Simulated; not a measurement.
**Run report: SrTiO₃, geometry relaxation (part 2 of 2)**

The same run, continued: SrTiO₃ (Pm-3m, 5 atoms in the cell); DFT PBE, scalar-relativistic, plane waves, PAW, no spin polarisation; cutoff 420 eV, 6×6×6 k-mesh, Gaussian smearing of 0.02 eV. The structure derives from a Materials Project entry.

Geometry of the input (Å; fractional positions):
```
3.9127  0.0000  0.0000
0.0000  3.9127  0.0000
0.0000  0.0000  3.9127
Sr 0.0000  0.0000  0.0000
Ti 0.5000  0.5000  0.5000
O  0.5000  0.0000  0.5000
O  0.5000  0.5000  0.0000
O  0.0000  0.5000  0.5000
```

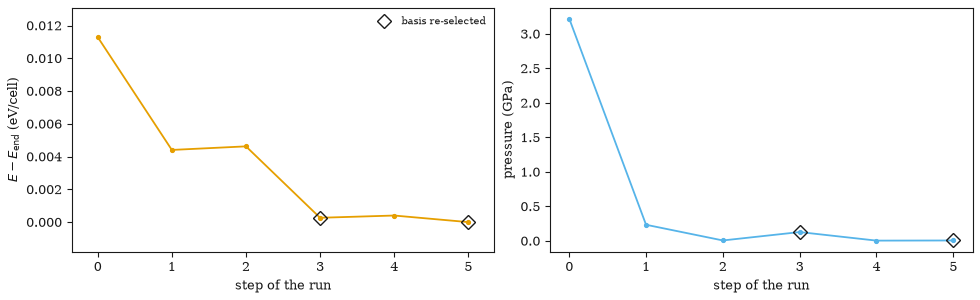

Fig. 1: Progress of the relaxation, step by step (the first geometry is step 0 here and step 1 in the log).

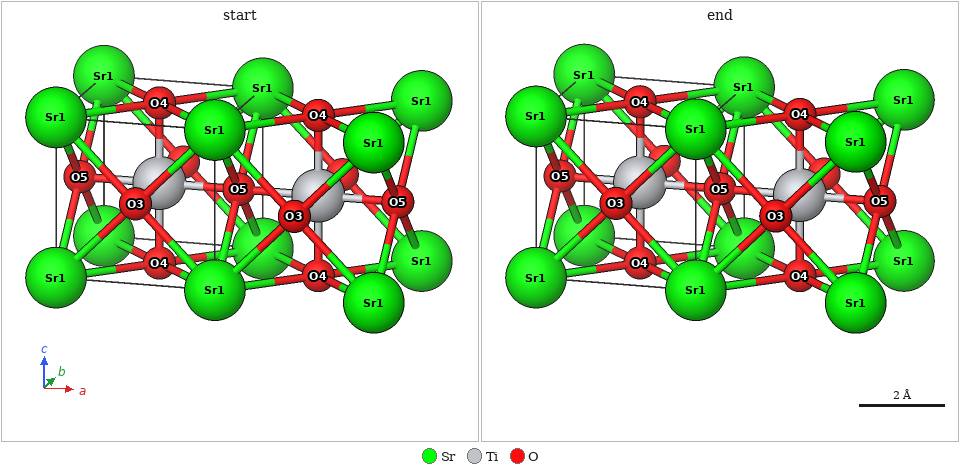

Fig. 2: Before (left) and after (right) the relaxation, at one scale (ball-and-stick view of the cell of the calculation, repeated 2 × 1 × 1, seen slightly off an axis). No atom moves by more than 0.005 Å relative to the cell. Cell: a = b = c 3.913 → 3.936 Å (+0.6 %). Volume +1.8 %. Among the contacts that change: Sr1–O3 2.767 → 2.783 Å, Ti2–O3 1.956 → 1.968 Å. The space group stays Pm-3m (No. 221). Over 3 geometry steps the energy falls by 10.9 meV per cell of the calculation. All forces vanish by symmetry, so only the cell relaxes. Pressure: 3.22 GPa at the start and 0.01 GPa at the end. The energy change given includes the shifts at the re-selections in mid-walk, which come without any move. A last SCF at the same geometry on a re-selected plane-wave basis shifts the energy by −0.4 meV per cell of the calculation. (Atoms are counted from 1 in the order of the input.)

```
basis re-selected at this cell: Δ(F+E_penalty+E_count) = -4.014e-4 eV, ΔP = +0.002 GPa vs the last step (what re-selecting the basis moved, of the pressure what is left beyond the Pulay correction that the steps carried, after the strain that the cell walked since its last selection, with what the two solves' SCF thresholds leave and, on support functions, any second-order correction that the steps lacked; it is no measure of the basis error at this ecutwfc). This SCF's stress stands 5.59e-3 GPa from its target on what of the cell is left free (relax.cell.stress_tol is 5.00e-2 GPa) and its largest allowed force component is 3.69e-29 eV/Å (relax.f_tol is 5.00e-3 eV/Å): within both
SCF converged after 6 iterations
Free energy (F): -7754.487047 eV
Harris-Foulkes:  -7754.487047 eV  (|F-HF|=5.46e-12)
Internal energy: -7754.487047 eV  (E = F + TS)
E sigma→0 (E₀):  -7754.487047 eV
Fermi energy:    10.579628 eV
--- Per-component energies (eV) ---
  E_band       = -218.272167
  E_kinetic    = 1045.747593
  E_local      = -2414.608853  (includes V_loc(G=0)·N_el)
  E_nonlocal   = 347.836672
  E_hartree    = 844.074849
  E_xc         = -495.949613
  E_vxc        = -571.535972  (∫ρ·V_xc dr)
  E_paw        = -4213.381960  (= ΣΔE_a)
  E_vpaw       = -313.868727  (= ΣTr[D̂ρ^β])
  E_aug_tail   = 0.007474  (compensation charges beyond the density's cutoff)
  E_ewald      = -2868.213209
  E_smearing   = -0.000000  (= −TS)
  E_closure    = 0.000000  (closes the sum)
  Σ components = -7754.487047   (vs F -7754.487047, Δ=0.00e0)
--- Forces (eV/Å), atoms counted from 1 ---
  atom   1  Sr     0.00000000    -0.00000000    -0.00000000
  atom   2  Ti     0.00000000     0.00000000     0.00000000
  atom   3  O      0.00000000    -0.00000000    -0.00000000
  atom   4  O      0.00000000    -0.00000000     0.00000000
  atom   5  O      0.00000000     0.00000000     0.00000000
  max |Σ_I F_I| component: 4.37e-29 eV/Å
--- Stress (GPa, compression-positive) ---
        0.005588      -0.000000       0.000000
       -0.000000       0.005588      -0.000000
        0.000000      -0.000000       0.005588
  P = ⅓ Tr σ = 0.0056 GPa (0.056 kbar)
--- Band table (eV; the first three rows and the last of 20) ---
  k-point 0: bands = ["-46.8350", "-23.1298", "-23.0801", "-23.0801", "-23.0801", "-7.6713", "-6.7086", "-6.7086", "-5.1174", "-5.1174", "-5.1174", "6.8672", "6.8672", "6.8672", "8.5274", "8.5274", "8.5274", "9.3007", "9.3007", "9.3007", "11.5000", "11.5000", "11.5000", "13.8360", "13.8360"]
  k-point 1: bands = ["-46.8347", "-23.1637", "-23.0794", "-23.0794", "-23.0566", "-7.6859", "-6.7071", "-6.6995", "-5.1067", "-5.1067", "-4.9528", "6.5276", "6.8555", "6.8555", "8.2010", "8.2010", "8.3103", "8.5659", "9.1570", "9.1570", "11.5373", "12.0487", "12.0487", "13.8394", "14.5574"]
  k-point 2: bands = ["-46.8342", "-23.2097", "-23.0781", "-23.0781", "-23.0312", "-7.7964", "-6.6812", "-6.5479", "-5.0850", "-5.0850", "-4.6827", "5.8049", "6.8511", "6.8511", "7.5895", "7.6389", "7.6389", "7.9298", "8.9965", "8.9965", "11.6146", "12.9392", "12.9392", "13.8443", "15.5604"]
  k-point 19: bands = ["-46.8317", "-23.1373", "-23.1373", "-23.1373", "-23.0756", "-6.3861", "-6.3861", "-6.3861", "-5.3593", "-5.3593", "-5.3593", "5.0880", "5.5859", "5.5859", "6.0057", "6.0057", "6.0057", "9.6593", "9.6593", "9.6593", "13.9960", "13.9960", "13.9960", "16.5425", "16.5425"]
--- Relaxed structure (4 steps of the walk, 4 accepted, 2 SCFs on fresh bases) ---
  F+E_penalty+E_count = -7754.48704685 eV   max|allowed force component| = 3.692e-29 eV/Å   (the final SCF, on the basis selected at the relaxed cell)
  cell:  # Å, volume = 60.9971 Å³
    - [3.9364351354264135, -3.05941996374014e-35, 6.419766481290786e-35]
    - [-9.479186445030926e-35, 3.9364351354264135, 3.209883240645393e-35]
    - [6.419766481290786e-35, 3.209883240645393e-35, 3.9364351354264135]
  atoms:
    - { symbol: Sr, position: [9.325359069870692e-37, -2.563672601053039e-38, 2.5636725965902656e-38] }
    - { symbol: Ti, position: [0.49999999999999994, 0.49999999999999994, 0.49999999999999994] }
    - { symbol: O, position: [0.49999999999999994, 1.0254690387575915e-37, 0.49999999999999994] }
    - { symbol: O, position: [0.49999999999999994, 0.49999999999999994, -3.8455088948387224e-38] }
    - { symbol: O, position: [-5.8964469722033086e-37, 0.49999999999999994, 0.49999999999999994] }
```

## Trajectory as extended XYZ (Å, eV, eV/Å), 6 frames, from step=1 to step=6
```
5
Lattice="3.9127 0.0000 0.0000 0.0000 3.9127 0.0000 0.0000 0.0000 3.9127" Properties=species:S:1:pos:R:3:forces:R:3 step=1 energy=-7754.47575 pressure_GPa=3.22
Sr    0.0000    0.0000    0.0000    0.0000   0.0000   0.0000
Ti    1.9564    1.9564    1.9564    0.0000   0.0000   0.0000
O     1.9564    0.0000    1.9564    0.0000   0.0000   0.0000
O     1.9564    1.9564    0.0000    0.0000   0.0000   0.0000
O     0.0000    1.9564    1.9564    0.0000   0.0000   0.0000
5
Lattice="3.9338 0.0000 0.0000 0.0000 3.9338 0.0000 0.0000 0.0000 3.9338" Properties=species:S:1:pos:R:3:forces:R:3 step=2 energy=-7754.48264 pressure_GPa=0.23
Sr    0.0000    0.0000    0.0000    0.0000   0.0000   0.0000
Ti    1.9669    1.9669    1.9669    0.0000   0.0000   0.0000
O     1.9669    0.0000    1.9669    0.0000   0.0000   0.0000
O     1.9669    1.9669    0.0000    0.0000   0.0000   0.0000
O     0.0000    1.9669    1.9669    0.0000   0.0000   0.0000
5
Lattice="3.9355 0.0000 0.0000 0.0000 3.9355 0.0000 0.0000 0.0000 3.9355" Properties=species:S:1:pos:R:3:forces:R:3 step=3 energy=-7754.48242 pressure_GPa=0.01
Sr    0.0000    0.0000    0.0000    0.0000   0.0000   0.0000
Ti    1.9677    1.9677    1.9677    0.0000   0.0000   0.0000
O     1.9677    0.0000    1.9677    0.0000   0.0000   0.0000
O     1.9677    1.9677    0.0000    0.0000   0.0000   0.0000
O     0.0000    1.9677    1.9677    0.0000   0.0000   0.0000
5
Lattice="3.9355 0.0000 0.0000 0.0000 3.9355 0.0000 0.0000 0.0000 3.9355" Properties=species:S:1:pos:R:3:forces:R:3 step=4 energy=-7754.48678 pressure_GPa=0.13
Sr    0.0000    0.0000    0.0000    0.0000   0.0000   0.0000
Ti    1.9677    1.9677    1.9677    0.0000   0.0000   0.0000
O     1.9677    0.0000    1.9677    0.0000   0.0000   0.0000
O     1.9677    1.9677    0.0000    0.0000   0.0000   0.0000
O     0.0000    1.9677    1.9677    0.0000   0.0000   0.0000
5
Lattice="3.9364 0.0000 0.0000 0.0000 3.9364 0.0000 0.0000 0.0000 3.9364" Properties=species:S:1:pos:R:3:forces:R:3 step=5 energy=-7754.48664 pressure_GPa=0.00
Sr    0.0000    0.0000    0.0000    0.0000   0.0000   0.0000
Ti    1.9682    1.9682    1.9682    0.0000   0.0000   0.0000
O     1.9682    0.0000    1.9682    0.0000   0.0000   0.0000
O     1.9682    1.9682    0.0000    0.0000   0.0000   0.0000
O     0.0000    1.9682    1.9682    0.0000   0.0000   0.0000
5
Lattice="3.9364 0.0000 0.0000 0.0000 3.9364 0.0000 0.0000 0.0000 3.9364" Properties=species:S:1:pos:R:3:forces:R:3 step=6 energy=-7754.48705 pressure_GPa=0.01
Sr    0.0000    0.0000    0.0000    0.0000   0.0000   0.0000
Ti    1.9682    1.9682    1.9682    0.0000   0.0000   0.0000
O     1.9682    0.0000    1.9682    0.0000   0.0000   0.0000
O     1.9682    1.9682    0.0000    0.0000   0.0000   0.0000
O     0.0000    1.9682    1.9682    0.0000   0.0000   0.0000
```

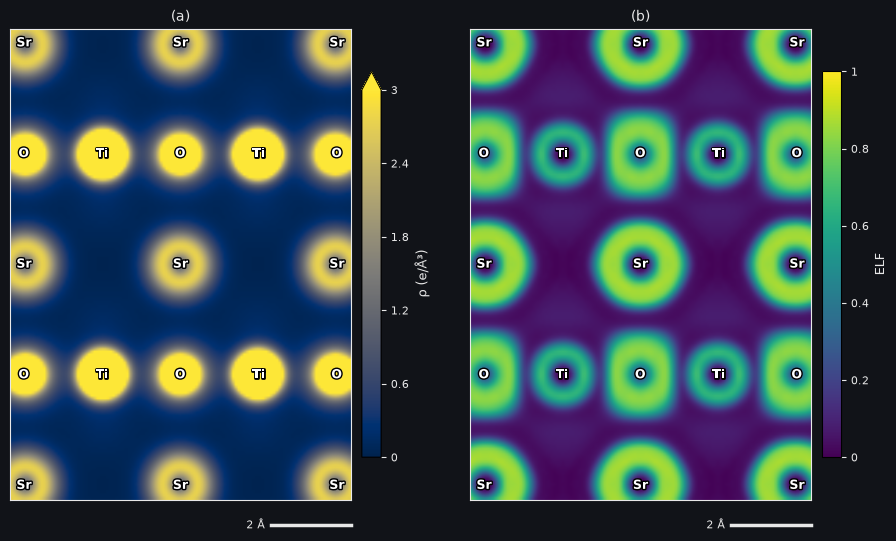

Fig. 3: (a) valence pseudo-density; (b) ELF on the (101) plane of the conventional cell. The section cuts through Sr, Ti and O sites. Ti–O (1.97 Å): the density is about 0.68 e/Å³ at the midpoint; the ELF is about 0.20 at the midpoint. Away from the nuclei the density in this plane falls to 0.03 e/Å³ at its lowest. The strong features right at Sr and Ti lie inside the PAW spheres (semicore, d or f shells) and say nothing about bonding. The plotted fields are those of the smooth pseudo-waves, so they aren't physical inside the PAW spheres.

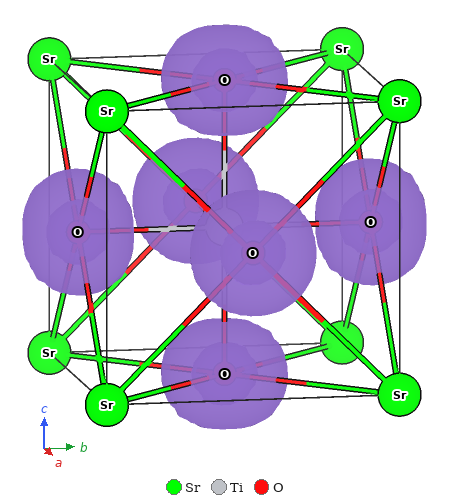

Fig. 4: Isosurface of the electron localisation function at 0.75 (purple), seen slightly off an axis. Only the valence region is drawn (cores and ρ < 0.01 e/Å³ removed). Sticks mark near contacts. The outline is the cell set on symmetry axes. Values along some short contacts: Ti–O (1.97 Å): the ELF is about 0.20 at the midpoint. Sr–O (2.78 Å): the ELF is about 0.05 at the midpoint (a contact without a shared pair).

The PBE cell relaxation behind this (5 atoms in its input) took 4.4 s on 8 threads of Arm Neoverse N1, with a peak memory of 0.41 GiB. Launch command: `dft run input.yaml --threads 8 --pin off --max-ram 16384MiB --backend cpu --events-out ev --progress --plain --runs-dir out`. The host was shared with other jobs. The program was a development build.
